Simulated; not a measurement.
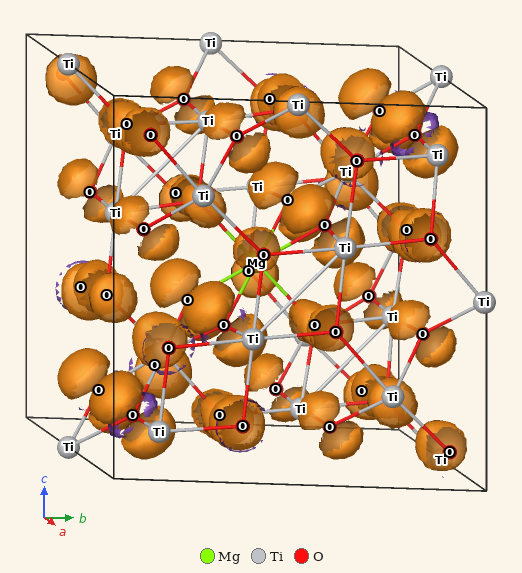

Figure 1: Mg on a titanium site in TiO2 (48-site supercell, charge −1 at the neutral defect's positions). Change of density from the neutral defect, for each electron added, positive where density is gained: orange surfaces at +0.004 and purple ones at −0.004 1/Å³, in the supercell (defect at the centre) seen slightly off an axis (the regions close to the nuclei are left out). Cores are masked to 0.9 Å (Mg), 1.0 Å (Ti) and 0.6 Å (O).

Host space group Imma; k mesh 2×2×2, Gaussian smearing of 0.05 eV; spin-polarised; the charge is compensated by a uniform background, with no correction for the cell's size. The host cell comes from a database of computed structures, not from a measurement. Periodic copies of the defect are only 6.6 Å apart, so its states may overlap. The defect started at one place with small seeded moments; other sites and spin states weren't tried.

Computed with DFT PBE, scalar-relativistic, plane waves, PAW.

In a PAW calculation such maps are meaningful between the atoms, not at the nuclei.

**Does the defect hold the charge?**

The map is the change of the whole density, so it holds the host's screening as well as the carrier: under 10 % of it stands above the even share that like atoms far from the site hold, and about 15 % lies on the seven atoms within 2.1 Å of the site, out of 48.
Shares are sums over atomic cells sized by the Bader volumes.
Neither charge state keeps a moment in this calculation; in the one with an odd electron count both spins share partly filled bands, which isn't shown to be the ground state.
The charged cell has no gap at its Fermi level and the moment changes by less than the charge: the charge is exchanged largely with partly filled bands or levels, so in this small cell it isn't a clean charge state of the defect, whatever the isolated defect does.
The neutral cell has no gap at its Fermi level: its highest electrons sit in a partly filled band, so moments needn't be whole; PBE's narrow gaps, its spreading of carriers and the small cell can add to this.

Time and hardware: 4 timed runs behind this (inputs of 48 atoms) needed 14 s to 12 min of wall time each, on 4 threads of Arm Neoverse V2. Launch command: `dft run input.yaml --threads 4 --pin off --max-ram 10240MiB --backend cpu --events-out ev --progress --plain --runs-dir out`. The machines were shared, so the times are rough. The program was a development build.
